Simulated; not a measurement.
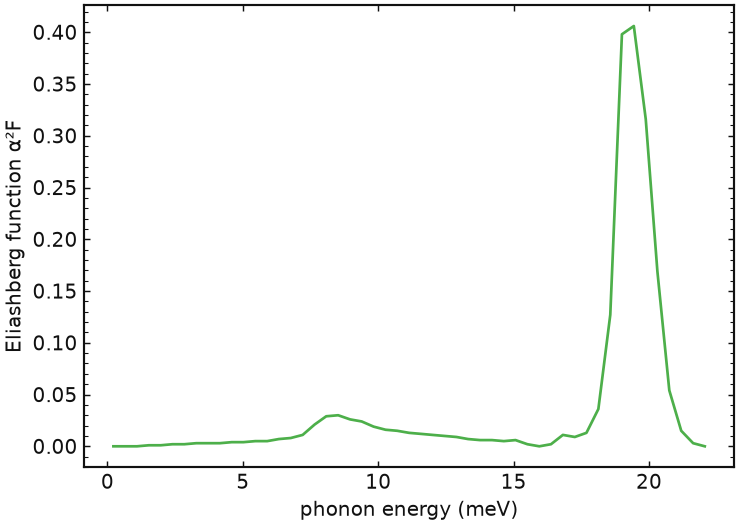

The plot gives the computed Eliashberg function α²F against phonon energy.

Method: plane-wave density functional theory, PAW datasets, Methfessel-Paxton smearing 0.2 eV: Eliashberg function alpha2F from a displaced supercell, averaged over each step of the axis. Level: PBE, no spin polarisation.

### For which of these solids was it computed?
A. WC, P-6m2 (No. 187), 10.5 Å³/atom
B. YSb, Fm-3m (No. 225), 29.8 Å³/atom
C. ZnCu, Pm-3m (No. 221), 13.0 Å³/atom

B, YSb: Eliashberg function α²F from 0.000 to 0.406. The others give: ZnCu, Eliashberg function α²F from 0.000 to 0.208; WC, Eliashberg function α²F from 0.000 to 0.269.

For WC, limits of the calculation: no spin-orbit coupling, which matters for these elements; not converged in the fine mesh; small supercell, couplings not converged in it.

For YSb, limits of the calculation: no spin-orbit coupling, which matters for these elements; not converged in the fine mesh; small supercell, couplings not converged in it.

For ZnCu, limits of the calculation: not converged in the fine mesh; small supercell, couplings not converged in it.

Time and hardware: 3 timed runs behind this (PBE phonon) took 57 s to 2 min of wall time each, on 8 threads of various AMD EPYC, Arm Neoverse and Intel Xeon processors. Launch command: `dft run input.yaml --threads 8 --pin off --max-ram 15360MiB --backend cpu --events-out ev --progress --plain --runs-dir out`. The hosts were shared, so the times are rough. The program was a development build.
